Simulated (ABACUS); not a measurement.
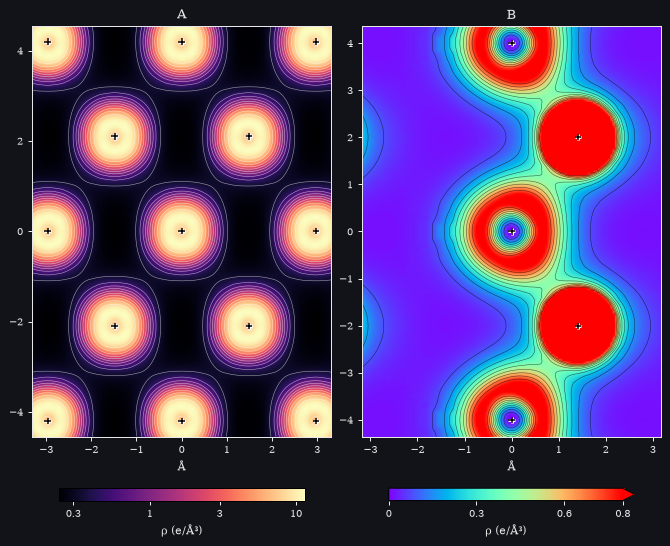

The valence electron density of 2 systems, each on a plane through atoms (crosses mark nuclei in the plane).

The calculation used Kohn-Sham DFT of a periodic cell, TM, SG15 ONCV 1.2 PBE (ABACUS 3.10.1).

System 1: ZnSe, the (101) plane of the conventional cell. Space group F-43m.

```
Se Zn
1.0
     5.66760    0.00000    0.00000
     0.00000    0.00000   -5.66760
     0.00000    5.66760    0.00000
Se Zn
4 4
Direct
  0.75000 0.75000 0.25000
  0.25000 0.75000 0.75000
  0.25000 0.25000 0.25000
  0.75000 0.25000 0.75000
  0.50000 0.50000 0.00000
  0.00000 0.50000 0.50000
  0.00000 0.00000 0.00000
  0.50000 0.00000 0.50000
```

System 2: Cr, the (101) plane of the conventional cell. Space group Im-3m; a cell that goes back to a database of computed crystals (as listed there, or changed since), not necessarily the ambient phase; computed pressure about −29 GPa in this cell; spin-polarised, but the moments vanished.

Q: Which map belongs to which system?

A: Panel A is system 2, Cr: the plane holds Cr. Cr–Cr (2.57 Å): the density is about 0.33 e/Å³ at the midpoint. Panel B is system 1, ZnSe: the plane holds Se and Zn. Zn–Se (2.45 Å): ρ is about 0.46 e/Å³ halfway.

Time and hardware: of two timed runs behind this (TM band structure), the shorter took 16 s of wall time and the longer 56 s, on 4 MPI ranks of AMD EPYC 9R45 (Zen 5) or Intel Xeon Platinum 8488C (Sapphire Rapids). The hosts were shared, so the times are rough.
